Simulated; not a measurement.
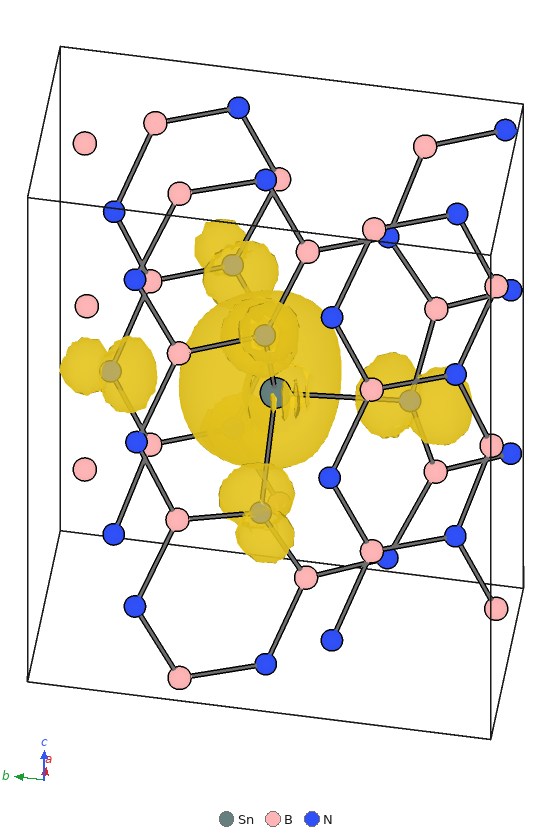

*Sn on a boron site in BN (48-site supercell, relaxed). Density of the Kohn–Sham states between −0.25 and +0.25 eV from the Fermi level, scaled to one electron: yellow surface at 0.02 1/Å³, in the supercell (defect at the centre) seen at an oblique angle.*

Host space group P1; k mesh 2×2×2, Gaussian smearing of 0.05 eV; spin-polarised. The whole host distorts in the relaxation (its database cell isn't a minimum at this level), so more than the defect changes. The Sn atom has relaxed 0.9 Å away from where it was put; distances are from its end position. The host cell comes from a database of computed structures, not from a measurement. Periodic copies of the defect are only 7.4 Å apart, so its states may overlap. The defect started at one place with small seeded moments; other sites and spin states weren't tried.

Method: DFT PBE, scalar-relativistic, plane waves, PAW.

In a PAW calculation such maps are meaningful between the atoms, not at the nuclei.

### Is this a localised defect state, and where does it sit?

The summed density of these states is localised: about 85 % of it stands above the even share that like atoms far from the site hold, and about 65 % lies on the four atoms within 2.1 Å of the site, out of 48. The largest shares are on the Sn atom at the site (35 %), one N atom 2.0 Å from the site (10 %), three N atoms 2.8 Å from the site (25 % together) and two N atoms 2.0 Å from the site (15 % together).
Shares are sums over atomic cells sized by the Bader volumes.
Projected on a minimal set of atomic orbitals, a measure other than the cells, its character is N 2p (40 %), Sn 5s (30 %) and Sn 5p (20 %).
The window holds 1.5 one-electron states a cell.
The perfect supercell's gap on this k mesh is 2.8 eV (semilocal functionals narrow gaps, and a coarse mesh can miss the band edges).

Run times: 35 s (state densities), 11 s (perfect supercell) and 4.5 min (neutral defect), on 4 threads of Arm Neoverse N1, with other jobs on the host.
